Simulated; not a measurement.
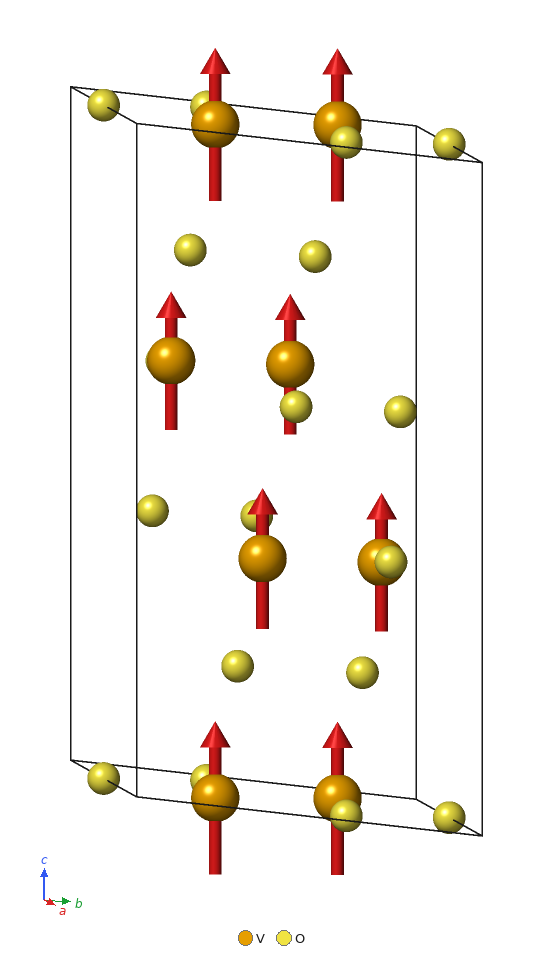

Spheres-only drawing of the structure, looking slightly off an axis. The frame is the cell (the run's own, in a reduced setting); atoms at its boundary are shown with their periodic copies. Arrows are the site magnetic moments above 0.25 μB (those induced on non-metal atoms are left out); longer means larger, and red and blue are up and down (without spin-orbit coupling the axis itself is arbitrary).

This is the state reached for V6O13. Results below were computed with DFT PBEsol, scalar-relativistic, plane waves, PAW; the settings were a cutoff energy of 420 eV, k-points about 0.18 Å⁻¹ apart, Gaussian smearing of 0.1 eV, collinear spins.

Question: How are the moments ordered?

Answer: Parallel main moments (within this cell). Site moments: 6 V +0.4 to +0.7 μB. The net spin moment of the whole cell is 3.8 μB, including what lies between the atoms and on sites without an arrow.

The cell started as a structure as deposited in the Crystallography Open Database. A relaxation with DFT PBEsol, scalar-relativistic, plane waves, PAW gave the geometry drawn.

Run time: the PBEsol cell relaxation behind this (19 atoms in its input) took 18 min of wall time on 4 threads of virtual AMD Turin (Zen 5), with a peak memory of 3.4 GiB. The host was shared, so the time is rough. The program was a development build.
